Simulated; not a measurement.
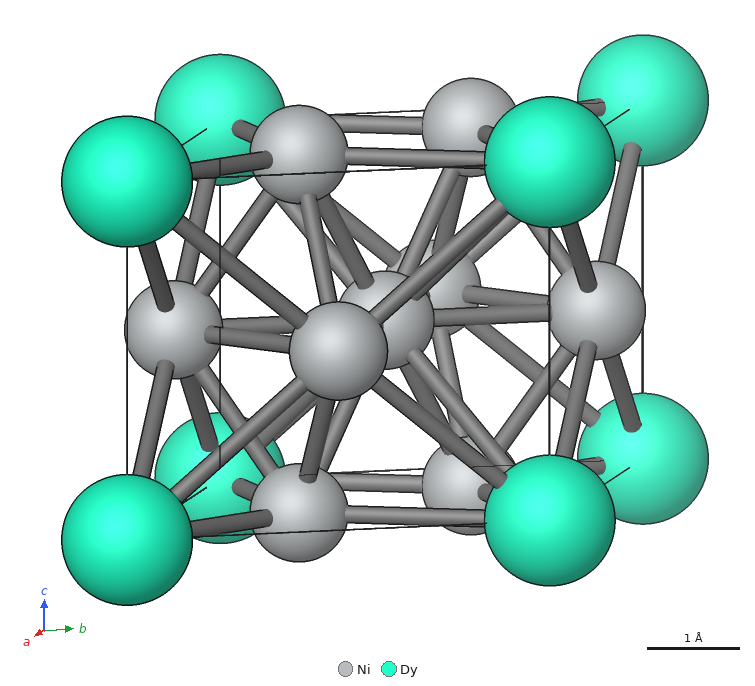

Figure: ball-and-stick view slightly off an axis. The conventional unit cell is drawn as a box.

Pairs joined by sticks: Dy–Ni up to 3.19 Å, Ni–Ni up to 2.70 Å (cut-off distances).

> Read off the composition.

DyNi₅. The cell holds 1 Dy, 5 Ni, counting shared atoms by their share.

> To which lattice type does it belong?

Primitive hexagonal.

> Give the space group.

P6/mmm (No. 191), with Ni on 3g, Dy on 1a and Ni on 2c.

> What is the name of this structure type?

CaCu₅ type.

> How far does the bonding extend?

The bonds build a three-dimensional framework.

Shown is a structure as deposited in the Crystallography Open Database, scaled to 97.8 % of the listed volume, as it stood before any relaxation. It went into a calculation with the program.

The run behind this (6 atoms in its input) took 5.6 min of wall time on one thread (processor not recorded). The program was a development build.
